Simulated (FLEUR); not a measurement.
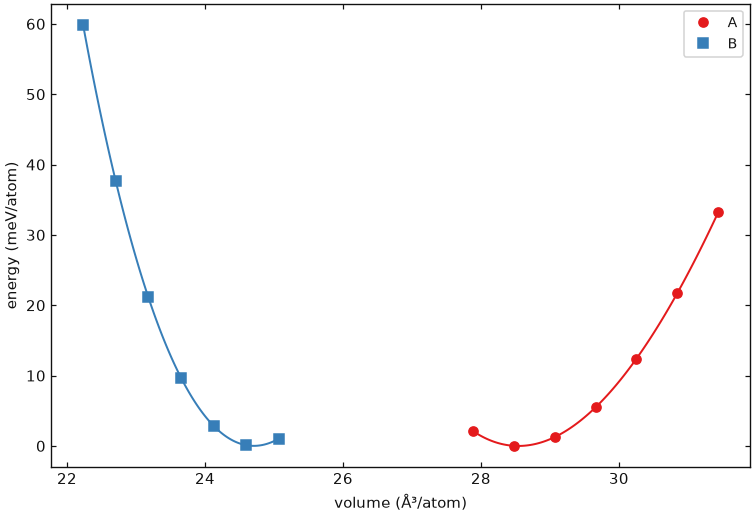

The figure compares two calculations of the energy against volume, each curve from its own zero. The first is for EuSe, space group Fm-3m (No. 225).

The cell holds 2 atoms.

Computed with FLEUR MaX-R8.1 (later development tree): all-electron LAPW DFT, collinear spins; energies at scaled volumes of the given cell, shape and fractions fixed, counted from the fit's minimum, third-order Birch-Murnaghan fit. Level: PBE, collinear spin.

- k mesh: 8×8×8
- occupations: Fermi–Dirac
- smearing width: 0.05 eV
- potentials: all electron
- program settings: basis FLAPW, kmax 4.1 1/bohr

In the second, Eu is replaced by Tb on all its sites, which gives TbSe in the same structure.

Question: Which of A and B is the second calculation, and what did the change do?

Answer: B. The equilibrium volume falls from 28.54 to 24.71 Å³/atom (−13 %) and the bulk modulus rises from 42.9 to 63.5 GPa (+48 %).

For TbSe, limits of the calculation: may lie on a higher state.

V0 and the bulk modulus come from third-order Birch–Murnaghan fits.
